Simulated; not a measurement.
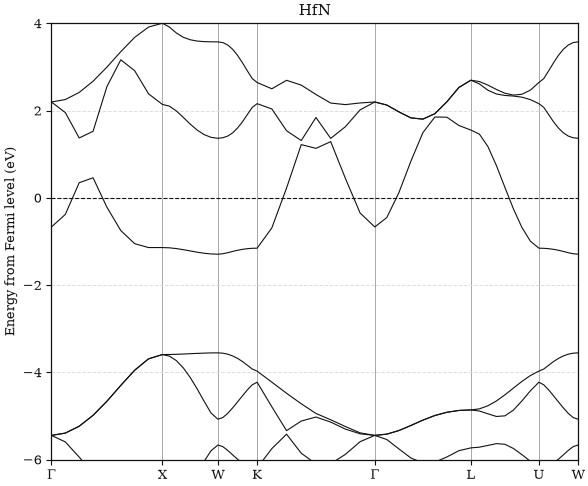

Band structure of zincblende HfN, space group F-43m (No. 216), 2 atoms in the primitive cell (cubic a = 4.910 Å). Level of theory: PBEsol, all-electron LAPW, no spin polarisation, no spin-orbit coupling, 9×9×9 k mesh, Fermi-Dirac smearing of 0.05 eV. Energies are counted from the Fermi level. The path runs straight from each named point to the next.

A metal: 1 band crosses the Fermi level along this path. Bands cross the Fermi level on Γ–X, K–Γ, Γ–L and L–U, and not on X–W, W–K and U–W. At W the nearest levels lie 1.29 eV below and 1.37 eV above the Fermi level.

Spin-orbit coupling is left out, which matters for Hf. The cell is at −5 GPa in this functional. The usual form of HfN is rocksalt. Bands are joined in order of energy, so crossings between the computed points show as kinks or gaps.

The PBEsol band structure behind this (2 atoms in its input) took 25 s of wall time on one thread of AMD EPYC 7R43 (Zen 3), with a peak memory of 0.36 GiB. The host was shared, so the time is rough. The program was a development build.
